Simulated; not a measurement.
## Electronic structure of EuNiGe3 in real space

```yaml
crystal:
  lattice:
    - [4.33152, 0.00000, 0.00000]
    - [0.00000, 4.33152, 0.00000]
    - [0.00000, 0.00000, 9.81296]
  atoms:
    - { symbol: Eu, position: [0.00000, 0.00000, 0.00163] }
    - { symbol: Eu, position: [0.50000, 0.50000, 0.50163] }
    - { symbol: Ge, position: [0.00000, 0.00000, 0.58318] }
    - { symbol: Ge, position: [0.50000, 0.50000, 0.08318] }
    - { symbol: Ge, position: [0.00000, 0.50000, 0.24737] }
    - { symbol: Ge, position: [0.50000, 0.00000, 0.74737] }
    - { symbol: Ge, position: [0.50000, 0.00000, 0.24737] }
    - { symbol: Ge, position: [0.00000, 0.50000, 0.74737] }
    - { symbol: Ni, position: [0.00000, 0.00000, 0.34594] }
    - { symbol: Ni, position: [0.50000, 0.50000, 0.84594] }
```

Space group I4mm; a structure from a database of computed crystals, not necessarily the ambient phase; no Hubbard U on the f states and no spin–orbit coupling; spin-polarised.

The calculation used an electronic-structure code, Kohn-Sham DFT of a periodic cell, PBE, built-in PAW.

The density is the valence pseudo-density of a PAW calculation; it isn't the true density close to the nuclei.

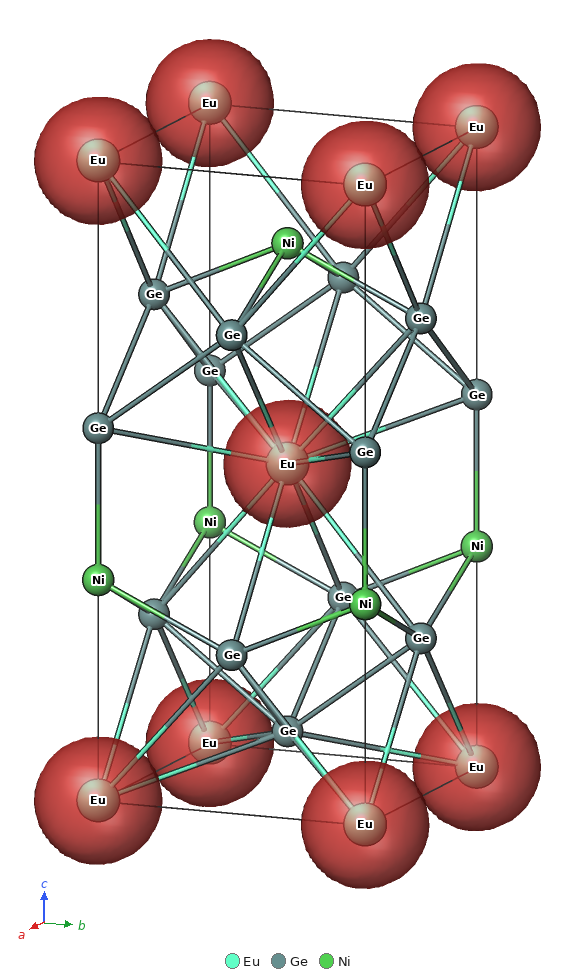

Figure 1. Isosurface of the spin density at +0.15 e/Å³ (red), seen slightly off an axis. Sticks mark near contacts.

> Which atoms carry the moments, and with what signs?

The spin density sits on Eu: +6.7 μB (×2) in one cell of 10 atoms: parallel moments, as they must be, since the calculation's own cell holds one magnetic site. The cell of the calculation (5 atoms) carries 6.8 μB of net spin moment.

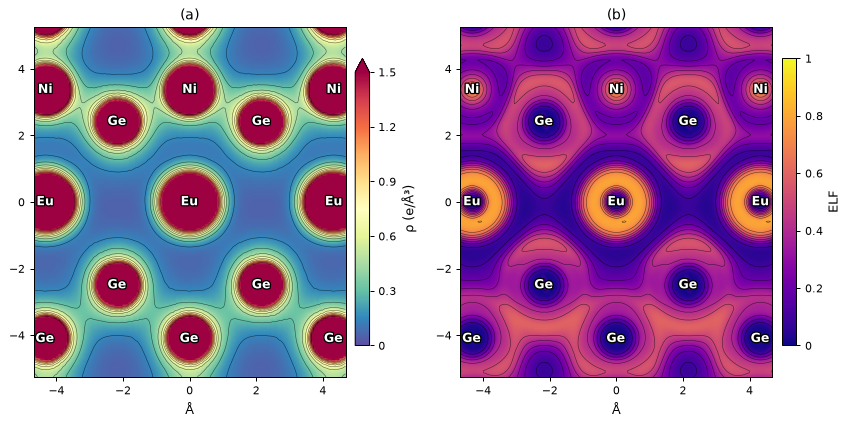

Figure 2. (a) valence charge density (pseudo); (b) ELF on the (010) plane of the conventional cell.

> What does the map show?

- The section cuts through Eu, Ge and Ni sites.
- Ge–Ge (2.70 Å): ρ at the midpoint is about 0.31 e/Å³; the ELF reaches about 0.55 near the midpoint.
- Ni–Ge (2.37 Å): the density is about 0.45 e/Å³ at the midpoint; the ELF is about 0.40 at the midpoint.
- Eu–Ge (3.24 Å): ρ is about 0.13 e/Å³ halfway; the ELF is about 0.15 at the midpoint: no localised pair shows between them.
- Eu–Ge (3.30 Å): ρ is about 0.12 e/Å³ halfway; the ELF is about 0.15 at the midpoint (no shared electron pair shows on this line).
- Between the atoms the lowest density in this plane is 0.05 e/Å³.
- The features right at Eu and Ni lie inside the PAW spheres, where the map follows smoothed inner orbitals and isn't to be read closely.

Time and hardware: the PBE single point behind this (5 atoms in its input) needed 53 s on 2 threads of Intel Xeon Platinum 8488C (Sapphire Rapids), with a peak memory of 0.79 GiB. Launch command: `dft run input.yaml --threads 2 --pin off --max-ram 5632MiB --backend cpu --events-out ev --progress --plain --runs-dir out`. The host was shared with other jobs. The program was a development build.
